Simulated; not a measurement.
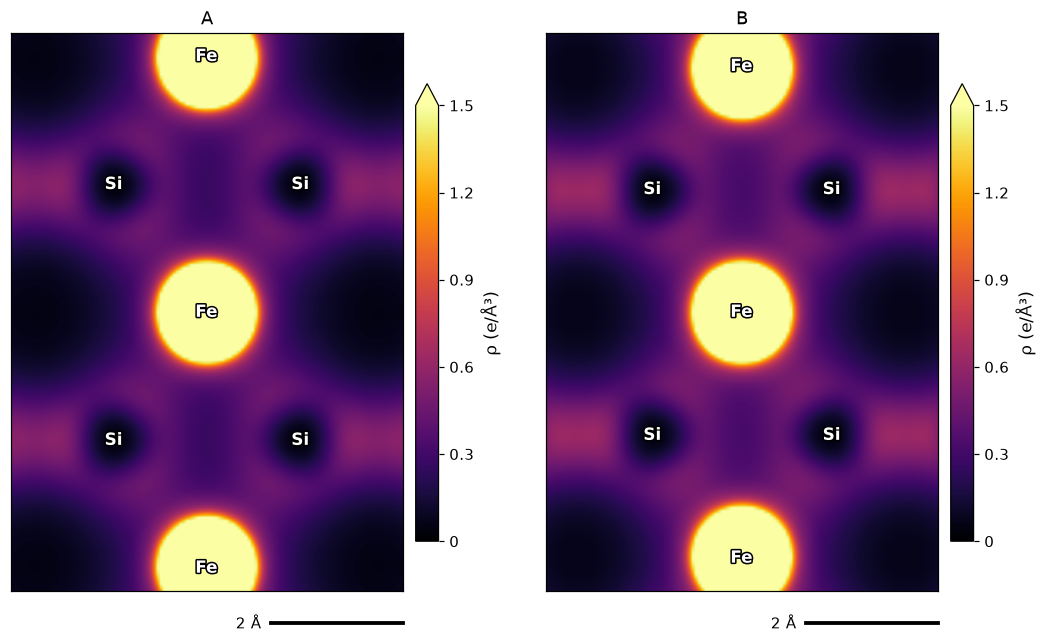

FeSi2. The valence electron density of two cells that differ in size, on the (11̄0) plane of each (indices in the axes of the calculation cell), at one length scale and on one colour scale: A has 13.1 Å³ an atom and B 11.6.

These are results of an electronic-structure code, Kohn-Sham DFT of a periodic cell, LDA, built-in PAW, not measurements.

The larger cell:

```
CELL_PARAMETERS angstrom
2.73664 0.00000 0.00000
0.00000 2.73664 0.00000
0.00000 0.00000 5.22857
ATOMIC_POSITIONS crystal
Fe 0.00000 0.00000 0.00000
Si 0.50000 0.50000 0.73000
Si 0.50000 0.50000 0.27000
```

The smaller cell: a = 2.629 Å, b = 2.629 Å, c = 5.023 Å, α = 90.00°, β = 90.00°, γ = 90.00°.

**What does the compression do to the bonding and the properties?**

From the larger cell to the smaller, the shortest Fe–Si contact goes from 2.40 to 2.30 Å, and the density at its midpoint from 0.43 to 0.5 e/Å³; the pressure goes from −15 to 7 GPa.

Of two timed runs behind this (LDA single point; inputs of 3 atoms), the shorter took 7.2 s of wall time and the longer 7.7 s, on 2 threads of AMD EPYC (Zen 3). The hosts were shared with other jobs. The program was a development build.
